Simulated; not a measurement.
## Run report: C8N, single-point calculation (part 1 of 3)

System: C8N (slab, 9 atoms in the cell).
Method: DFT PBEsol, scalar-relativistic, plane waves, PAW, spin-polarised.

The structure derives from an entry of the Crystallography Open Database. It belongs to a series of runs on one base structure; here: N lifted by +1.20 A from its best place. Figures and captions count atoms from 1; the log counts them from 0 in places.

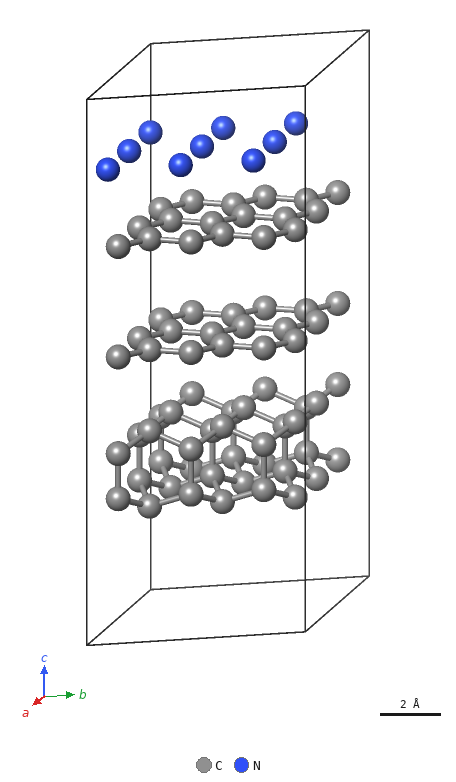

**Figure 1.** The input geometry (ball-and-stick view of the 3 × 3 repeat of the cell, with the vacuum cut short, seen slightly off an axis). An atom can appear more than once, as a periodic image.

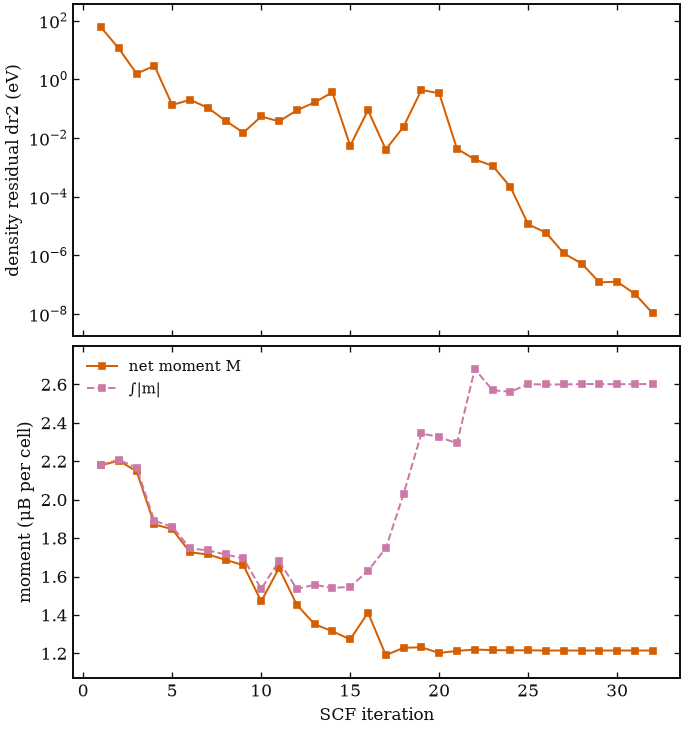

**Figure 2.** Convergence of the self-consistent field: density residual dr2 and magnetic moment against the SCF iteration. The residual falls unevenly and jumps up by a factor of two or more 6 times on the way down. The net moment goes from 2.2 to 1.2 μB per cell.

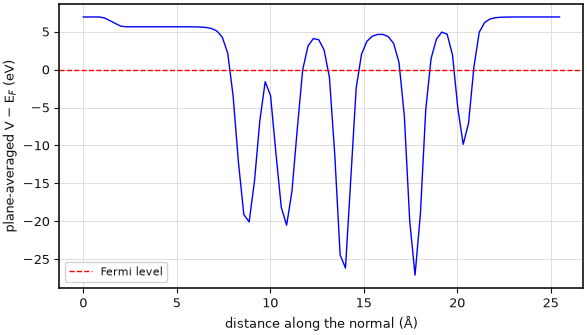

**Figure 3.** Plane average of the electrostatic potential energy of an electron across the cell, from the Fermi level. The vacuum level lies 6.94 eV above the Fermi level on the upper side and 5.65 eV on the lower.

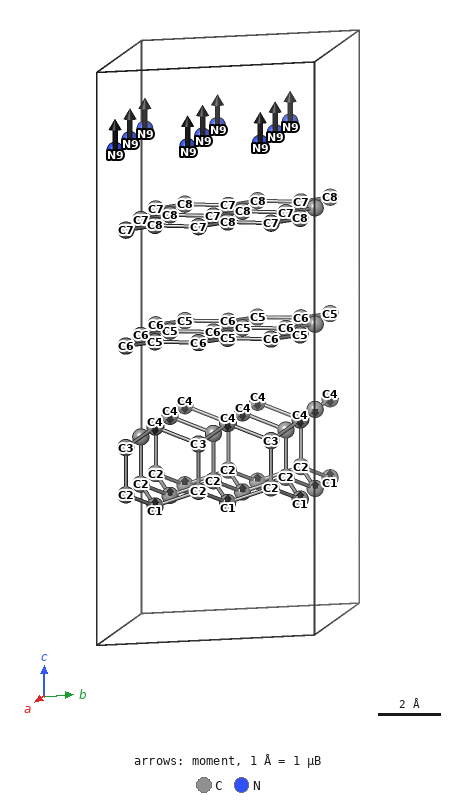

**Figure 4.** Magnetic moments of the sites as black arrows (ball-and-stick view of the 3 × 3 repeat of the cell, with the vacuum cut short, seen slightly off an axis; atoms are numbered from 1 in the order of the input); small moments hardly show. The run is collinear, so the axis drawn is arbitrary. Site moments: N9 (1.03 μB); C1 (0.27 μB); C4 (−0.26 μB). They are counted near the atoms and needn't add up to the moment of the cell.

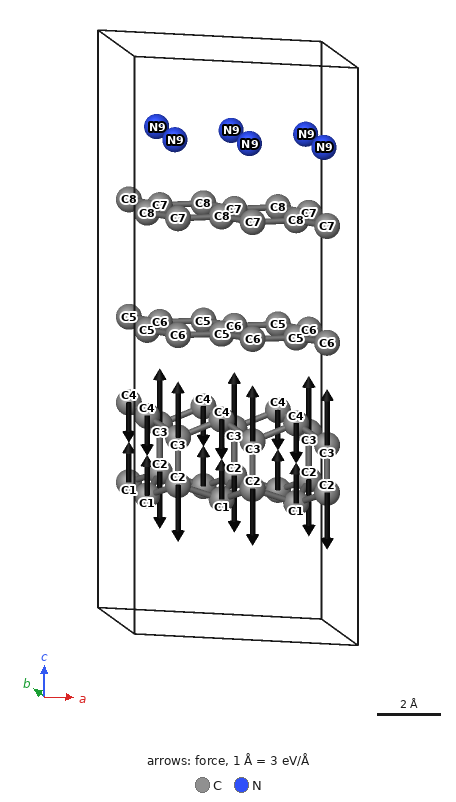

**Figure 5.** Forces on the atoms as black arrows (ball-and-stick view of the 3 × 2 repeat of the cell, with the vacuum cut short, seen slightly off an axis; atoms are numbered from 1 in the order of the input); the smallest are left out. The largest act on C2 (5.59 eV/Å); C3 (5.49 eV/Å); C1 (3.98 eV/Å); C4 (3.95 eV/Å). The geometry is not a stationary point of this energy.

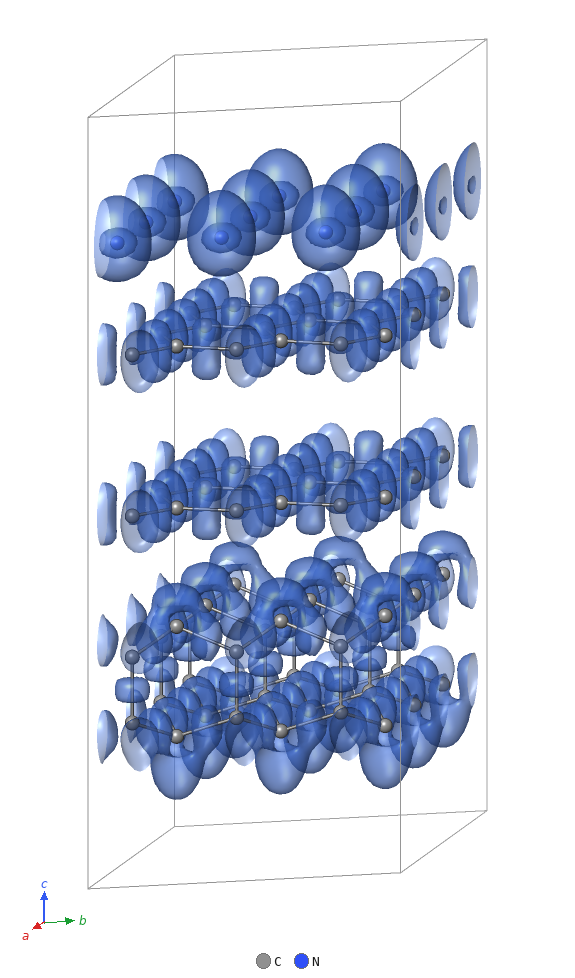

**Figure 6.** Isosurface of the electron localisation function at 0.75 (blue), seen slightly off an axis. Only the valence region is drawn (cores and ρ < 0.01 e/Å³ removed). Sticks mark near contacts. Along the contacts the grid gives the following. C–C (1.44 Å): the ELF peaks at about 0.95 between the atoms, which marks a covalent bond. The plotted fields are those of the smooth pseudo-waves, so they aren't physical inside the PAW spheres.

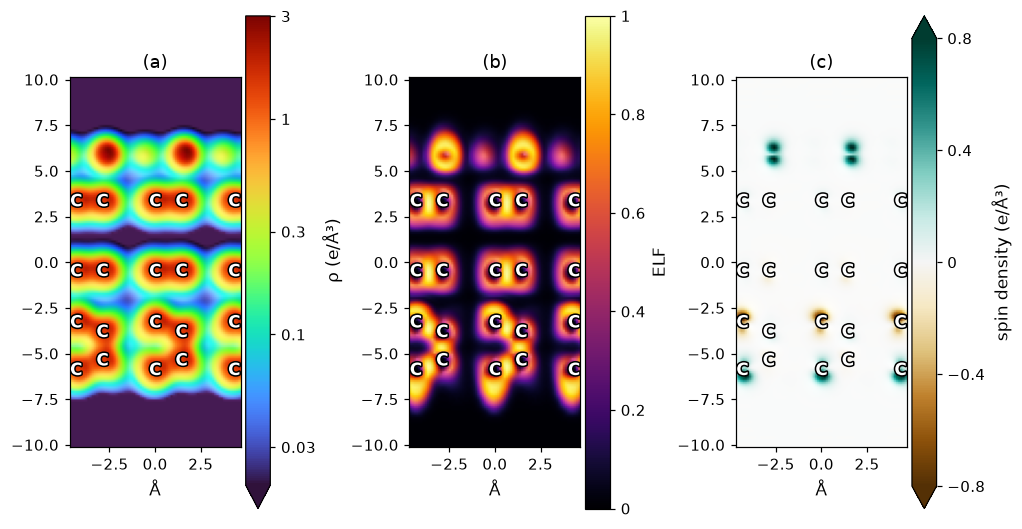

**Figure 7.** (a) valence charge density (pseudo); (b) ELF; (c) spin density on the (110) plane of the calculation cell, a cut from vacuum to vacuum. The section cuts through C sites. C–C (1.53 Å): ρ at the midpoint is about 1.6 e/Å³; the ELF peaks at about 0.95 between the atoms, which marks localised, shared-pair bonding. The density dies away to nearly zero in the vacuum. The largest spin moments sit on N: +1.0 μB in one cell of 9 atoms. The cell of the calculation (9 atoms) carries 1.2 μB net.

These pictures come from the run below.

The input
```yaml
crystal:
  lattice:
    - [2.4988149563, 0.0, 0.0]
    - [-1.2494074781, 2.1640372315, 0.0]
    - [0.0, 0.0, 25.763868273]
  atoms:
    - { symbol: C, position: [0.3333333334, 0.6666666667, 0.3299194015] }
    - { symbol: C, position: [0.6666666666, 0.3333333333, 0.3502041956] }
    - { symbol: C, position: [0.6666666666, 0.3333333333, 0.4106688376] }
    - { symbol: C, position: [0.3333333334, 0.6666666667, 0.4309536318] }
    - { symbol: C, position: [0.3333333334, 0.6666666667, 0.5397810204] }
    - { symbol: C, position: [0.6666666666, 0.3333333333, 0.5403661502] }
    - { symbol: C, position: [0.6666666666, 0.3333333333, 0.6885463836] }
    - { symbol: C, position: [0.3333333334, 0.6666666667, 0.6885498352] }
    - { symbol: "N", position: [0.5833333334, 1.1666666667, 0.7905790035], spin: 3.0 }
basis:
  ecutwfc: 420
kpoints:
  mp_grid: { grid: [12, 12, 1] }
hamiltonian:
  xc: pbesol
scf:
  occupations: { method: gaussian, width: 0.05 }
output:
  forces: true
  stress: true
  eigenvalues: true
  populations: true
  write_density: true
  write_potential: true
  elf: true
  volumetric_format: npy
magnetization:
  spin_polarized: true
efield:
  axis: 3
  dipole_correction: true
  ramp_width: 0.04
```

Launched with:
```bash
dft run input.yaml --threads 2 --pin off --max-ram 5120MiB --backend cpu --events-out ev --progress --plain --runs-dir out
```

Log
```
Engine: dft, x86_64-unknown-linux-gnu
Pseudopotentials: kind: paw
Pseudopotential: C, paw, valence charge 4, recommended cutoff 420 eV (normal), C.paw
Pseudopotential: N, paw, valence charge 5, recommended cutoff 420 eV (normal), N.paw
Functional definition: PBEsol
  exchange = pbesol_x
  correlation = pbesol_c
Crystal: 9 atoms, lattice volume = 139.319 Å³
Basis set: ecut = 420 eV, 2697 PW (Γ), exchange–correlation on 36×36×360 points (8 copies of the dense FFT grid, shifted against one another)
Bands: 29, of which v1, the nominal top of the filled ones, is band 19 counted from 1 (18 counted from 0)
Symmetry: 2 space group operations
k-points: 43 of 144 (time reversal used)
Non-local potential: C, projectors of the file, l = 0: 2, l = 1: 2, l = 2: 1
Non-local potential: N, projectors of the file, l = 0: 2, l = 1: 2, l = 2: 1
PAW form: soft (Blöchl's): semilocal exchange-correlation on the pseudo side does not see the compensation charge
PAW frozen core: C, regenerated for the run's functional, and the local potential with it (the file was generated under x = pbe(κ = 0.804, μ = 0.2195149727645171), c = pbe(β = 0.06672455060314922))
PAW frozen core: N, regenerated for the run's functional, and the local potential with it (the file was generated under x = pbe(κ = 0.804, μ = 0.2195149727645171), c = pbe(β = 0.06672455060314922))
PAW one-centre angular grid: C, 110 points (default); XC on 64 Gauss nodes
PAW one-centre angular grid: N, 110 points (default); XC on 64 Gauss nodes
Starting moments: Σ|m| = 3 μB on 1 of 9 sites
Initial wavefunctions: pseudopotential atomic-orbital guess
Functional: x = pbesol(κ = 0.804, μ = 0.12345679012345678), c = pbesol(β = 0.046)
```

Run time: the PBEsol single point behind this (9 atoms in its input) took 21 s of wall time on 2 threads of AMD EPYC 9R45 (Zen 5), with a peak memory of 0.59 GiB. The host was shared with other jobs. The program was a development build.
